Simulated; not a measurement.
Geometry relaxation, with input and output: TiNi$_{9}$Si$_{3}$ (part 1 of 4)

TiNi$_{9}$Si$_{3}$ (slab, 13 atoms in the cell), computed with DFT PBEsol, scalar-relativistic, plane waves, PAW, spin-polarised.

The structure derives from an entry of the Crystallography Open Database. The input holds or restrains some coordinates. It belongs to a series of runs on one base structure; here: Ti put at a bridge Ni-Si site. Figures and captions count atoms from 1; the log counts them from 0 in places.

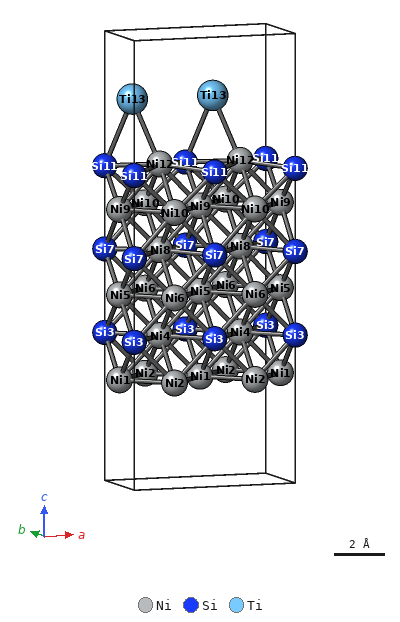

**Figure 1.** The input geometry (ball-and-stick view of the 2 × 1 repeat of the cell, with the vacuum cut short, seen slightly off an axis; atoms are numbered from 1 in the order of the input). An atom can appear more than once, as a periodic image.

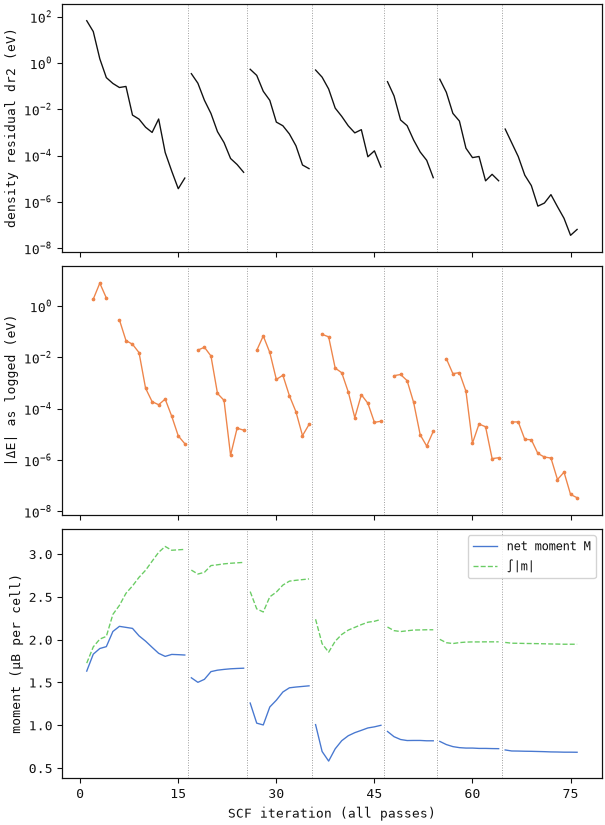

**Figure 2.** Convergence of the self-consistent field: density residual dr2, size of the energy change and magnetic moment against the SCF iteration. The dotted lines part the SCF passes of the relaxation: geometry steps, rejected trials and re-solves on a re-selected basis. The 7 passes take 8 to 16 iterations each, 76 in all. The net moment goes from 1.6 to 0.7 μB per cell, with excursions between 0.6 and 2.2 on the way.

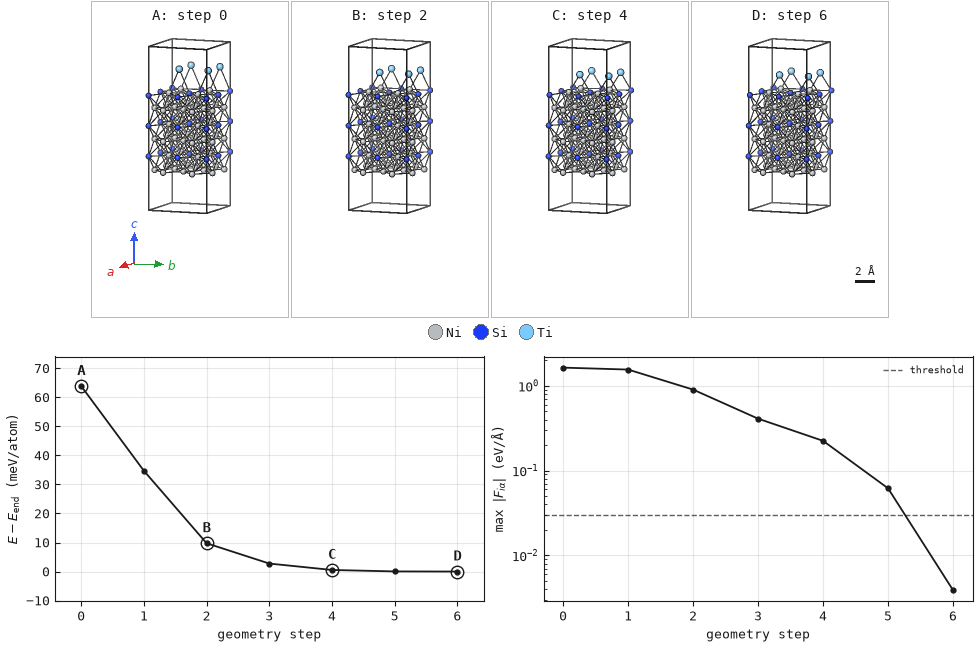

**Figure 3.** Frames of the restrained relaxation (ball-and-stick view of the 2 × 2 repeat of the cell, with the vacuum cut short, seen slightly off an axis) above the curves, on which the letters mark them (the first geometry is step 0 here and step 1 in the log).

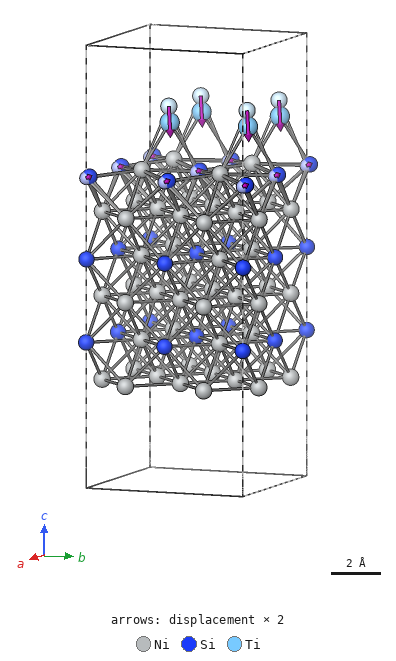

**Figure 4.** Start (faint) and end (solid) with the displacements as pink arrows, magnified 2 times (ball-and-stick view of the 2 × 2 repeat of the cell, with the vacuum cut short, seen slightly off an axis). The energy falls by 63.9 meV per atom in 6 geometry steps. The largest force component left free by the constraints goes from 1.6 to 0.0039 eV/Å. The atom that moves furthest is Ti13 (0.67 Å). By element the largest moves are Ti 0.67 Å, Si 0.15 Å, Ni 0.03 Å. The cell stays as it was. Among the contacts that change: Ni12–Ti13 2.856 → 2.258 Å, Si11–Ti13 3.035 → 2.451 Å, Si11–Ni12 2.455 → 2.332 Å, Ni10–Si11 2.343 → 2.438 Å. Among the angles that change: Si11–Ti13–Ni12 49.2° → 66.1°. (Atoms are counted from 1 in the order of the input.)

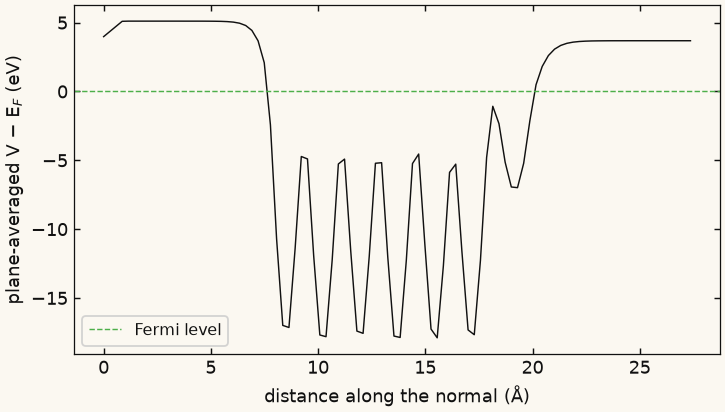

**Figure 5.** Plane average of the electrostatic potential energy of an electron across the cell, from the Fermi level. The vacuum level lies 3.68 eV above the Fermi level on the upper side and 5.11 eV on the lower.

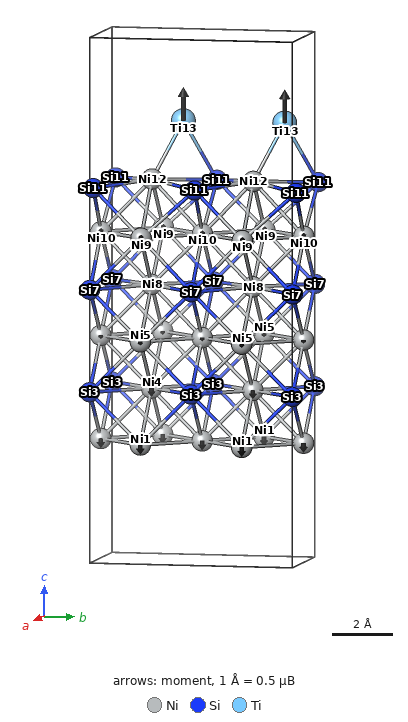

**Figure 6.** Magnetic moments of the sites as black arrows (ball-and-stick view of the 1 × 2 repeat of the cell, with the vacuum cut short, seen slightly off an axis; atoms are numbered from 1 in the order of the input); small moments hardly show. The run is collinear, so the axis drawn is arbitrary. Site moments: Ti13 (0.57 μB); Ni1, Ni2 (−0.16 μB); Ni4 (−0.15 μB); Ni5, Ni6 (−0.06 μB); Ni9, Ni10 (0.06 μB). They are counted near the atoms and needn't add up to the moment of the cell.

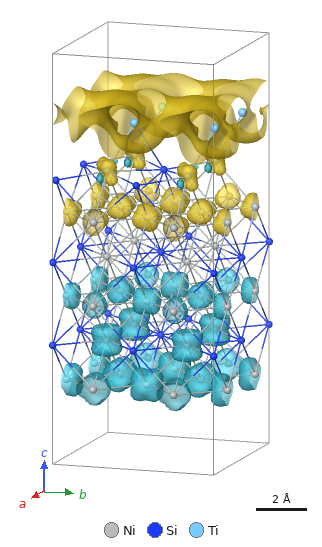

**Figure 7.** Isosurfaces of the spin density at +0.02 (yellow) and −0.02 e/Å³ (cyan), seen slightly off an axis. Sticks mark near contacts. The largest spin moments sit on Ti: +0.6 μB in one cell of 13 atoms. The cell of the calculation (13 atoms) carries 0.7 μB net. The plotted fields are those of the smooth pseudo-waves, so they aren't physical inside the PAW spheres.

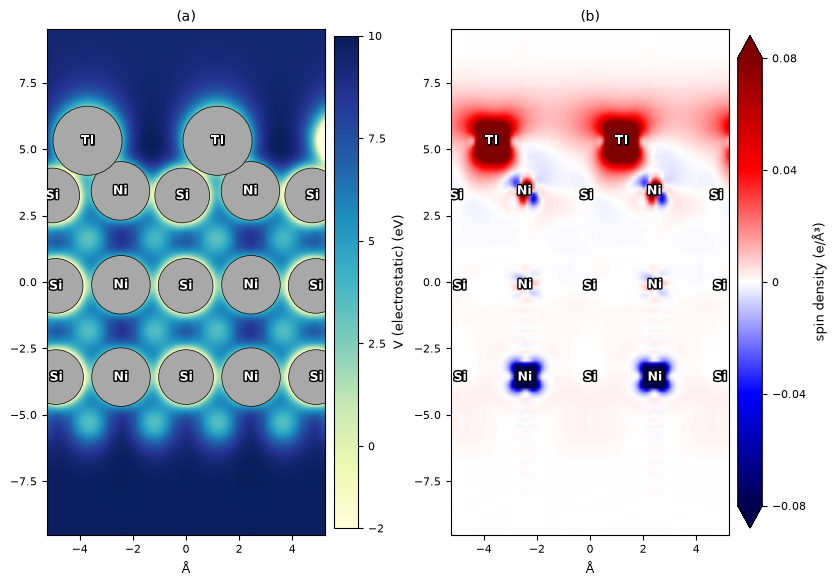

**Figure 8.** (a) electrostatic potential (local pseudopotential plus Hartree) felt by an electron; (b) magnetisation density (up minus down) on the (110) plane of the calculation cell, a cut from vacuum to vacuum. Grey discs, where drawn, cover atomic cores. Atoms in the plane: Si, Ni and Ti. The largest spin moments sit on Ti: +0.6 μB in one cell of 13 atoms. The cell of the calculation (13 atoms) carries 0.7 μB net.

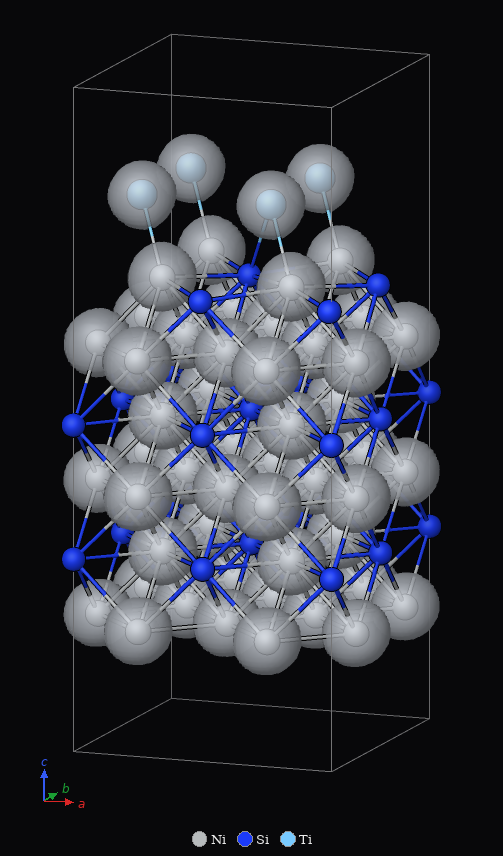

**Figure 9.** Isosurface of the valence charge density (pseudo) at 0.8 e/Å³ (grey), seen slightly off an axis. Sticks mark near contacts. At this value the density breaks into separate islands; it holds about 80 % of the electrons treated as valence (semicore included). It is pinched off along the Ti–Ni (2.26 Å), Si–Ni (2.32 Å), Ni–Ni (2.42 Å) and Ti–Si (2.45 Å) contacts. On the grid the lowest density along these lines, outside the cores, is 0.55 e/Å³ (Ti–Ni, 2.26 Å), 0.44 e/Å³ (Si–Ni, 2.32 Å), 0.37 e/Å³ (Ni–Ni, 2.42 Å) and 0.42 e/Å³ (Ti–Si, 2.45 Å).

The input and output of the run follow.

## Input file
```yaml
crystal:
  lattice:
    - [3.4612457561, 0.0, 0.0]
    - [0.0, 3.4612457561, 0.0]
    - [0.0, 0.0, 27.6531143902]
  atoms:
    - { symbol: Ni, position: [0.0, 0.5, 0.3073794829] }
    - { symbol: Ni, position: [0.5, 0.0, 0.3073794829] }
    - { symbol: Si, position: [0.0, 0.0, 0.3699627729] }
    - { symbol: Ni, position: [0.5, 0.5, 0.3699627729] }
    - { symbol: Ni, position: [0.0, 0.5, 0.4325460629] }
    - { symbol: Ni, position: [0.5, 0.0, 0.4325460629] }
    - { symbol: Si, position: [0.0, 0.0, 0.4930659278] }
    - { symbol: Ni, position: [0.5, 0.5, 0.4962102285] }
    - { symbol: Ni, position: [0.0, 0.5, 0.5583273479] }
    - { symbol: Ni, position: [0.5, 0.0, 0.5583273479] }
    - { symbol: Si, position: [0.0, 0.0, 0.6154367951] }
    - { symbol: Ni, position: [0.5, 0.5, 0.6225578125] }
    - { symbol: Ti, position: [0.25, 0.75, 0.7158565261], spin: 2.0 }
basis:
  ecutwfc: 420
kpoints:
  mp_grid: { grid: [8, 8, 1] }
hamiltonian:
  xc: pbesol
scf:
  occupations: { method: gaussian, width: 0.1 }
output:
  forces: true
  eigenvalues: true
  populations: true
  write_density: true
  write_potential: true
  elf: true
  volumetric_format: npy
magnetization:
  spin_polarized: true
relax:
  adjacent_minimum: "off"
  f_tol: 0.03
  max_steps: 70
  constraints: [{ sites: [0, 1, 2, 3, 4, 5] }]
efield:
  axis: 3
  dipole_correction: true
  ramp_width: 0.04
```

Run as:
```bash
dft run input.yaml --threads 4 --pin off --max-ram 10240MiB --backend cpu --events-out ev --progress --plain --runs-dir out
```

## Log
```
Engine: dft, aarch64-unknown-linux-gnu
Pseudopotentials: kind: paw
Pseudopotential: Ni, paw, valence charge 18, recommended cutoff 420 eV (normal), Ni.paw
Pseudopotential: Si, paw, valence charge 4, recommended cutoff 420 eV (normal), Si.paw
Pseudopotential: Ti, paw, valence charge 12, recommended cutoff 420 eV (normal), Ti.paw
Functional definition: PBEsol
  exchange = pbesol_x
  correlation = pbesol_c
Crystal: 13 atoms, lattice volume = 331.290 Å³
Basis set: ecut = 420 eV, 6441 PW (Γ), exchange–correlation on 48×48×384 points (8 copies of the dense FFT grid, shifted against one another)
Bands: 113, of which v1, the nominal top of the filled ones, is band 93 counted from 1 (92 counted from 0)
Symmetry: 2 space group operations
k-points: 21 of 64 (time reversal used)
Non-local potential: Ni, projectors of the file, l = 0: 3, l = 1: 2, l = 2: 3, l = 3: 1
Non-local potential: Si, projectors of the file, l = 0: 2, l = 1: 2, l = 2: 2
Non-local potential: Ti, projectors of the file, l = 0: 3, l = 1: 2, l = 2: 3, l = 3: 1
PAW form: soft (Blöchl's): semilocal exchange-correlation on the pseudo side does not see the compensation charge
PAW frozen core: Ni, regenerated for the run's functional, and the local potential with it (the file was generated under x = pbe(κ = 0.804, μ = 0.2195149727645171), c = pbe(β = 0.06672455060314922))
PAW frozen core: Si, regenerated for the run's functional, and the local potential with it (the file was generated under x = pbe(κ = 0.804, μ = 0.2195149727645171), c = pbe(β = 0.06672455060314922))
PAW frozen core: Ti, regenerated for the run's functional, and the local potential with it (the file was generated under x = pbe(κ = 0.804, μ = 0.2195149727645171), c = pbe(β = 0.06672455060314922))
PAW one-centre angular grid: Ni, 590 points (default); XC on 64 Gauss nodes
PAW one-centre angular grid: Si, 110 points (default); XC on 64 Gauss nodes
PAW one-centre angular grid: Ti, 590 points (default); XC on 64 Gauss nodes
Initial density: superposition of atomic densities (neutral atoms: chi_scale 0, normalization atom)
Starting moments: Σ|m| = 2 μB on 1 of 13 sites
Initial wavefunctions: pseudopotential atomic-orbital guess
Functional: x = pbesol(κ = 0.804, μ = 0.12345679012345678), c = pbesol(β = 0.046)
```

Cost: the PBEsol relaxation behind this (13 atoms in its input) took 11 min of wall time on 4 threads of Arm Neoverse V2, with a peak memory of 1.8 GiB. The host was shared, so the time is rough. The program was a development build.
